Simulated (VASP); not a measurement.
# Run report: CoSi, optical-spectrum calculation (part 1 of 4)

CoSi (P1, 2 atoms in the cell), computed with Kohn-Sham DFT of a periodic cell, PBEsol, VASP PAW PBE potentials, recommended, spin-polarised (VASP 6.6.1).

The structure derives from a Materials Project entry. It belongs to a series of runs on one base structure; here: all atoms moved at random, sigma 0.25 A a component, cell strained at random, sigma 0.03.

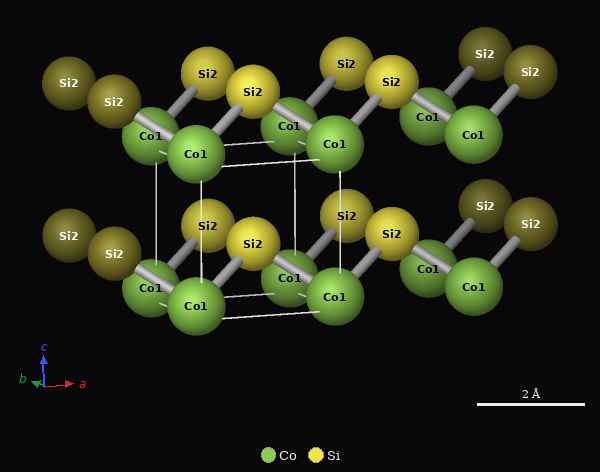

*The structure as given in the input (ball-and-stick view of the cell of the calculation, set on other vectors, repeated 2 × 2 × 2, seen slightly off an axis; neighbours outside the cell are drawn fainter; atoms are numbered from 1 in the order of the input).*

**INCAR**
```
ALGO     = Normal         # electronic algorithm
CSHIFT   = 0.05         
EDIFF    = 1E-7           # SCF threshold, eV
ENCUT    = 520            # plane-wave cutoff, eV
GGA      = PS             # functional
ISIF     = 2              # what is computed and relaxed
ISMEAR   = 0              # smearing method
ISPIN    = 2              # spin polarisation
LASPH    = True           # aspherical terms in the spheres
LCHARG   = False          # write CHGCAR
LMAXMIX  = 4              # l up to which the mixer works
LOPTICS  = True           # frequency-dependent dielectric function
LORBIT   = 11             # projections on sites
LREAL    = False          # projectors in reciprocal space
LWAVE    = False          # write WAVECAR
MAGMOM   = 2 0            # initial moments
NBANDS   = 38             # bands
NEDOS    = 2000           # points of the DOS
NELM     = 100            # most SCF steps
PREC     = Accurate       # precision mode
SIGMA    = 0.02           # smearing width, eV
```

**KPOINTS**
```
k-points
0
Gamma
  9 10 9
```

**POSCAR**
```
CoSi
1.0
    2.8722606400     -0.0393196700      0.0097061400
   -0.0393196700      2.7429921600     -0.0240786400
    0.0097061400     -0.0240786400      2.8315353700
Co Si
1 1
Direct
    0.9210680600      0.9948622900      0.9022598400
    0.5789319400      0.5051377100      0.5977401600
```

Machine: 1 thread of Intel Xeon @ 2.90GHz (Ice Lake), 192 GiB of memory available, shared host.

Run as:
```bash
cat potpaw_PBE.64/Co/POTCAR potpaw_PBE.64/Si/POTCAR > POTCAR
mpirun -np 1 vasp_std > vasp.out
```

**OSZICAR**
```
N       E                     dE             d eps       ncg     rms          rms(c)
DAV:   1     0.639455365036E+02    0.63946E+02   -0.35385E+03 66816   0.351E+02
DAV:   2    -0.778250606248E+01   -0.71728E+02   -0.61411E+02 65642   0.108E+02
DAV:   3    -0.135179286743E+02   -0.57354E+01   -0.55203E+01 78454   0.281E+01
DAV:   4    -0.135766352649E+02   -0.58707E-01   -0.58641E-01 75182   0.278E+00
DAV:   5    -0.135768570009E+02   -0.22174E-03   -0.22172E-03 73032   0.166E-01    0.158E+01
DAV:   6    -0.149052538258E+02   -0.13284E+01   -0.17459E+01 81656   0.286E+01    0.124E+01
DAV:   7    -0.125396684531E+02    0.23656E+01   -0.10369E+01 79584   0.194E+01    0.382E+00
DAV:   8    -0.124582461746E+02    0.81422E-01   -0.14317E-01 77084   0.167E+00    0.130E+00
DAV:   9    -0.124587842488E+02   -0.53807E-03   -0.15903E-02 84174   0.696E-01    0.484E-01
DAV:  10    -0.124586995929E+02    0.84656E-04   -0.16763E-03 82556   0.189E-01    0.285E-01
DAV:  11    -0.124586282135E+02    0.71379E-04   -0.86618E-04 87298   0.154E-01    0.108E-01
DAV:  12    -0.124586654918E+02   -0.37278E-04   -0.13519E-04 86928   0.632E-02    0.501E-02
DAV:  13    -0.124586684029E+02   -0.29111E-05   -0.13846E-05 84776   0.227E-02    0.272E-02
DAV:  14    -0.124586658158E+02    0.25870E-05   -0.93271E-07 81366   0.654E-03    0.857E-03
DAV:  15    -0.124586660294E+02   -0.21358E-06   -0.15743E-07 67222   0.214E-03    0.306E-03
DAV:  16    -0.124586659321E+02    0.97342E-07   -0.35750E-08 44830   0.106E-03
   1 F= -.12458666E+02 E0= -.12458513E+02  d E =-.305357E-03  mag=     0.0000
 imaginary and real dielectric function
```

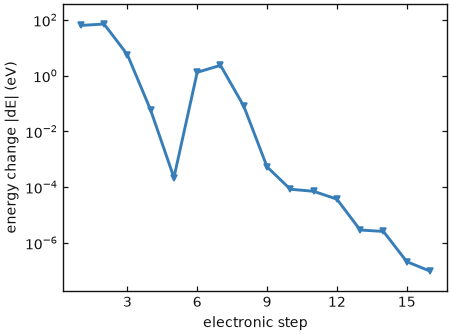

*Convergence of the self-consistent field: energy change |dE| against the electronic step.*

It takes 16 electronic steps. The density is held fixed in the first few steps, and dE rises again when its update begins.

**Parts of OUTCAR**
```
EDIFF = 1E-7
   ENCUT = 520
   GGA = PS
   ISIF = 2
   ISMEAR = 0
   ISPIN = 2
   LASPH = True
   LORBIT = 11
   LREAL = False
   NELM = 100
   PREC = Accurate

 ion  position               nearest neighbor table
   1  0.921  0.995  0.902-   2 1.85   2 1.95   2 2.48   2 2.49   2 2.58   2 2.60   2 3.04   2 3.09

   2  0.579  0.505  0.598-   1 1.85   1 1.95   1 2.48   1 2.49   1 2.58   1 2.60   1 3.04   1 3.09

  LATTYP: Found a triclinic cell.
 ALAT       =     6.2966755622
 B/A-ratio  =     1.0144112796
 C/A-ratio  =     1.3162735163
 COS(alpha) =     0.0003883382
 COS(beta)  =     0.5826308146
 COS(gamma) =     0.8102046843

  Lattice vectors:

 A1 = (  -5.7052016100,  -2.6643528200,   0.0046663600)
 A2 = (  -5.7348151400,   0.0545607000,   2.8121230900)
 A3 = (  -2.8130335800,  -5.3985073700,  -5.6246196000)

Analysis of symmetry for initial positions (statically):
=====================================================================
 Subroutine PRICEL returns:
 Original cell was already a primitive cell.

 Routine SETGRP: Setting up the symmetry group for a
 triclinic supercell.

 Subroutine GETGRP returns: Found  1 space group operations
 (whereof  1 operations were pure point group operations)
 out of a pool of  2 trial point group operations.

The static configuration has the point symmetry C_1 .

Analysis of symmetry for dynamics (positions and initial velocities):
=====================================================================
 Subroutine PRICEL returns:
 Original cell was already a primitive cell.

 Routine SETGRP: Setting up the symmetry group for a
 triclinic supercell.

 Subroutine GETGRP returns: Found  1 space group operations
 (whereof  1 operations were pure point group operations)
 out of a pool of  2 trial point group operations.

The dynamic configuration has the point symmetry C_1 .

Analysis of structural, dynamic, and magnetic symmetry:
=====================================================================
 Subroutine PRICEL returns:
 Original cell was already a primitive cell.

 Routine SETGRP: Setting up the symmetry group for a
 triclinic supercell.

 Subroutine GETGRP returns: Found  1 space group operations
 (whereof  1 operations were pure point group operations)
 out of a pool of  2 trial point group operations.

The overall configuration has the point symmetry C_1 .

 Subroutine INISYM returns: Found  1 space group operations
 (whereof  1 operations are pure point group operations),
 and found     1 'primitive' translations

----------------------------------------------------------------------------------------

                                     Primitive cell

  volume of cell :      22.3022

  direct lattice vectors                    reciprocal lattice vectors
     2.872260640 -0.039319670  0.009706140     0.348229905  0.004981627 -0.001151325
    -0.039319670  2.742992160 -0.024078640     0.004981627  0.364663869  0.003083930
     0.009706140 -0.024078640  2.831535370    -0.001151325  0.003083930  0.353195458

  length of vectors
     2.872546158  2.743379632  2.831654382     0.348267439  0.364710933  0.353210798

  position of ions in fractional coordinates (direct lattice)
     0.921068060  0.994862290  0.902259840
     0.578931940  0.505137710  0.597740160

  ion indices of the primitive-cell ions
   primitive index   ion index
                 1           1
                 2           2

----------------------------------------------------------------------------------------

 KPOINTS: k-points

Automatic generation of k-mesh.
 Grid dimensions read from file:
 generate k-points for:    9   10    9

 Generating k-lattice:

  Cartesian coordinates                     Fractional coordinates (reciprocal lattice)
     0.038692212  0.000553514 -0.000127925     0.111111111  0.000000000 -0.000000000
     0.000498163  0.036466387  0.000308393    -0.000000000  0.100000000  0.000000000
    -0.000127925  0.000342659  0.039243940     0.000000000  0.000000000  0.111111111

  Length of vectors
     0.038696382  0.036471093  0.039245644

  Shift w.r.t. Gamma in fractional coordinates (k-lattice)
     0.000000000  0.000000000  0.000000000

 Subroutine IBZKPT returns following result:
 ===========================================

 Found    406 irreducible k-points:

 Following reciprocal coordinates:
            Coordinates               Weight
  0.000000  0.000000  0.000000      1.000000
  0.111111 -0.000000  0.000000      2.000000
  0.222222 -0.000000  0.000000      2.000000
  0.333333 -0.000000  0.000000      2.000000
  0.444444 -0.000000  0.000000      2.000000
 -0.000000  0.100000  0.000000      2.000000
  0.111111  0.100000  0.000000      2.000000
  0.222222  0.100000 -0.000000      2.000000
  0.333333  0.100000  0.000000      2.000000
  0.444444  0.100000  0.000000      2.000000
 -0.444444  0.100000  0.000000      2.000000
 -0.333333  0.100000 -0.000000      2.000000
 -0.222222  0.100000 -0.000000      2.000000
 -0.111111  0.100000 -0.000000      2.000000
 -0.000000  0.200000  0.000000      2.000000
  0.111111  0.200000 -0.000000      2.000000
  0.222222  0.200000  0.000000      2.000000
  0.333333  0.200000  0.000000      2.000000
  0.444444  0.200000 -0.000000      2.000000
 -0.444444  0.200000 -0.000000      2.000000
 -0.333333  0.200000 -0.000000      2.000000
 -0.222222  0.200000 -0.000000      2.000000
 -0.111111  0.200000  0.000000      2.000000
  0.000000  0.300000  0.000000      2.000000
 [... further k-points ...]
   k-points           NKPTS =    406   k-points in BZ     NKDIM =    406   number of bands    NBANDS=     38
   number of dos      NEDOS =   2000   number of ions     NIONS =      2
   total plane-waves  NPLWV =  11520
   dimension x,y,z NGX =    24 NGY =   20 NGZ =   24
   dimension x,y,z NGXF=    48 NGYF=   40 NGZF=   48
   ions per type =               1   1
   NGX,Y,Z   is equivalent  to a cutoff of  13.89, 12.12, 14.09 a.u.
   NGXF,Y,Z  is equivalent  to a cutoff of  27.78, 24.24, 28.18 a.u.
 SYSTEM =  unknown system
   PREC   = accura    normal or accurate (medium, high low for compatibility)
   ISTART =      0    job   : 0-new  1-cont  2-samecut
   ICHARG =      2    charge: 1-file 2-atom 10-const
   ISPIN  =      2    spin polarized calculation?
   LNONCOLLINEAR =      F non collinear calculations
   LSORBIT =      F    spin-orbit coupling
   LASPH  =      T    aspherical Exc in radial PAW
   ENCUT  =  520.0 eV  38.22 Ry    6.18 a.u.   5.34  5.10  5.27*2*pi/ulx,y,z
   NELM   =    100;   NELMIN=  2; NELMDL= -5     # of ELM steps
   EDIFF  = 0.1E-06   stopping-criterion for ELM
   LREAL  =      F    real-space projection
   EDIFFG = 0.1E-05   stopping-criterion for IOM
   NSW    =      0    number of steps for IOM
   IBRION =     -1    ionic relax: 0-MD 1-quasi-New 2-CG
   NFREE  =      0    steps in history (QN), initial steepest desc. (CG)
   ISIF   =      2    stress and relaxation
   ISYM   =      2    0-nonsym 1-usesym 2-fastsym
   POTIM  = 0.5000    time-step for ionic-motion
   TEBEG  =    0.0;   TEEND  =   0.0 temperature during run
   PSTRESS=    0.0 pullay stress
   NELECT =      13.0000    total number of electrons
   NUPDOWN=      -1.0000    fix difference up-down
   EMIN   =  10.00;   EMAX   =-10.00  energy-range for DOS
   EFERMI =   0.00;   METHOD = LEGACY
   ISMEAR =     0;   SIGMA  =   0.02  broadening in eV -4-tet -1-fermi 0-gaus
   EFERMI_NEDOS =   21; number of points for ismear=-14 and -15
   IALGO  =     38    algorithm
   IMIX   =      4    mixing-type and parameters
     AMIX     =   0.40;   BMIX     =  1.00
     AMIX_MAG =   1.60;   BMIX_MAG =  1.00
  volume/ion in A,a.u.               =      11.15        75.25
  Fermi-wavevector in a.u.,A,eV,Ry     =   1.367540  2.584275 25.445135  1.870165
  Thomas-Fermi vector in A             =   2.493583
   LORBIT       =     11    0 simple, 1 ext, 2 COOP (PROOUT), +10 PAW based schemes
   GGA     = PS    functional components
   LHFCALC =     F    Hartree Fock is set to
   AEXX    =    0.0000 exact exchange contribution
   IVDW    =     0    specifies the selected vdW correction
   LEPSILON=     F    determine dielectric tensor
   LRPA    =     F    only Hartree local field effects (RPA)
 spin polarized calculation
 Gauss-broadening in eV      SIGMA  =   0.02
  energy-cutoff  :      520.00
  volume of cell :       22.30
 maximum number of plane-waves:       617
 NGX is ok and might be reduce to    24
   NGX = 11   NGY = 11   NGZ = 11

 number of electron      13.0000002 magnetization       0.0184534

 number of electron      13.0000002 magnetization      -0.0000034

 Free energy of the ion-electron system (eV)
  ---------------------------------------------------
  ext. energy  EPLUGINS =         0.00000000
  ---------------------------------------------------
  free energy    TOTEN  =       -12.45866593 eV

  energy without entropy =      -12.45836058  energy(sigma->0) =      -12.45851325

 E-fermi :  11.7502     XC(G=0): -12.6973     alpha+bet :-19.3787

 val. band max:       11.7486766555   @ k =   0.1111   0.3000   0.0000
 cond. band min:      11.7507145592   @ k =  -0.1111   0.3000   0.0000
 fundamental gap:      0.0020379037
 Fermi energy:        11.7502367481

 spin component 1

 k-point     1 :       0.0000    0.0000    0.0000
  band No.  band energies     occupation
      1      -1.6996      1.00000
      2       7.4195      1.00000
      3       7.7707      1.00000
      4       9.4993      1.00000
      5      10.3447      1.00000
      6      10.6450      1.00000
      7      15.4787      0.00000
      8      16.4661      0.00000
      9      16.4994      0.00000
     10      18.8649      0.00000
     11      19.3289      0.00000
     12      22.6068      0.00000
     13      29.6964      0.00000
     14      30.1469      0.00000
     15      32.1878      0.00000
     16      34.3162      0.00000
     17      35.5301      0.00000
     18      36.0213      0.00000

 k-point     2 :       0.1111   -0.0000    0.0000
  band No.  band energies     occupation
      1      -1.4823      1.00000
      2       7.3352      1.00000
      3       7.7823      1.00000
      4       9.4191      1.00000
      5      10.2339      1.00000
      6      10.5993      1.00000
      7      13.9812      0.00000
      8      16.7827      0.00000
      9      16.9154      0.00000
     10      18.8598      0.00000
     11      20.8606      0.00000
     12      22.9333      0.00000
     13      29.0046      0.00000
     14      29.1524      0.00000
     15      31.5629      0.00000
     16      32.8888      0.00000
     17      34.4717      0.00000
     18      37.2039      0.00000

 k-point     3 :       0.2222   -0.0000    0.0000
  band No.  band energies     occupation
      1      -0.8441      1.00000
      2       6.7792      1.00000
      3       7.8835      1.00000
      4       9.2071      1.00000
      5       9.9965      1.00000
      6      10.5245      1.00000
      7      12.2635      0.00000
      8      17.5533      0.00000
      9      17.6831      0.00000
     10      18.9184      0.00000
     11      22.1170      0.00000
     12      24.8099      0.00000
     13      27.1896      0.00000
     14      27.3123      0.00000
     15      30.5933      0.00000
     16      31.6482      0.00000
     17      32.6231      0.00000
     18      37.7134      0.00000

 k-point     4 :       0.3333   -0.0000    0.0000
  band No.  band energies     occupation
      1       0.1616      1.00000
      2       5.4904      1.00000
      3       8.0480      1.00000
      4       8.9642      1.00000
      5       9.7597      1.00000
      6      10.4803      1.00000
      7      11.4985      1.00000
      8      18.0330      0.00000
      9      18.8491      0.00000
     10      19.3658      0.00000
     11      22.6231      0.00000
     12      25.1679      0.00000
     13      25.4184      0.00000
     14      26.5796      0.00000
     15      29.2475      0.00000
     16      32.0301      0.00000
     17      32.3130      0.00000
     18      38.0834      0.00000

 k-point     5 :       0.4444   -0.0000    0.0000
  band No.  band energies     occupation
      1       1.3164      1.00000
      2       4.0180      1.00000
      3       8.1657      1.00000
      4       8.8106      1.00000
      5       9.6024      1.00000
      6      10.4646      1.00000
      7      11.3671      1.00000
      8      18.0729      0.00000
      9      19.8597      0.00000
     10      20.2555      0.00000
     11      22.9955      0.00000
     12      23.5625      0.00000
     13      24.6875      0.00000
     14      25.6075      0.00000
     15      28.7695      0.00000
     16      32.5768      0.00000
     17      34.7272      0.00000
     18      37.7900      0.00000

 [... the levels of 18 k-points are left out ...]

 k-point    24 :       0.0000    0.3000    0.0000
  band No.  band energies     occupation
      1       0.0444      1.00000
      2       6.3597      1.00000
      3       8.3088      1.00000
      4       9.0923      1.00000
      5       9.6239      1.00000
      6      10.4302      1.00000
      7      11.5697      1.00000
      8      17.4944      0.00000
      9      18.1911      0.00000
     10      19.0626      0.00000
     11      20.7760      0.00000
     12      25.5292      0.00000
     13      26.8636      0.00000
     14      28.3835      0.00000
     15      28.9069      0.00000
     16      31.1330      0.00000
     17      31.9814      0.00000
     18      36.7047      0.00000

 [... further k-points ...]

 spin component 2

 k-point     1 :       0.0000    0.0000    0.0000
  band No.  band energies     occupation
      1      -1.6996      1.00000
      2       7.4195      1.00000
      3       7.7707      1.00000
      4       9.4993      1.00000
      5      10.3446      1.00000
      6      10.6450      1.00000
      7      15.4787      0.00000
      8      16.4661      0.00000
      9      16.4994      0.00000
     10      18.8649      0.00000
     11      19.3289      0.00000
     12      22.6068      0.00000
     13      29.6964      0.00000
     14      30.1469      0.00000
     15      32.1878      0.00000
     16      34.3162      0.00000
     17      35.5301      0.00000
     18      36.0213      0.00000

 k-point     2 :       0.1111   -0.0000    0.0000
  band No.  band energies     occupation
      1      -1.4823      1.00000
      2       7.3352      1.00000
      3       7.7823      1.00000
      4       9.4190      1.00000
      5      10.2339      1.00000
      6      10.5993      1.00000
      7      13.9812      0.00000
      8      16.7827      0.00000
      9      16.9154      0.00000
     10      18.8598      0.00000
     11      20.8606      0.00000
     12      22.9332      0.00000
     13      29.0046      0.00000
     14      29.1524      0.00000
     15      31.5629      0.00000
     16      32.8888      0.00000
     17      34.4718      0.00000
     18      37.2040      0.00000

 k-point     3 :       0.2222   -0.0000    0.0000
  band No.  band energies     occupation
      1      -0.8441      1.00000
      2       6.7792      1.00000
      3       7.8835      1.00000
      4       9.2070      1.00000
      5       9.9964      1.00000
      6      10.5244      1.00000
      7      12.2635      0.00000
      8      17.5533      0.00000
      9      17.6830      0.00000
     10      18.9184      0.00000
     11      22.1170      0.00000
     12      24.8099      0.00000
     13      27.1896      0.00000
     14      27.3123      0.00000
     15      30.5933      0.00000
     16      31.6482      0.00000
     17      32.6231      0.00000
     18      37.7134      0.00000
```

The VASP run behind this (2 atoms in its input) took 10 min of wall time on one MPI rank of Intel Xeon Platinum 8375C (Ice Lake). The machine was shared, so the time is rough.
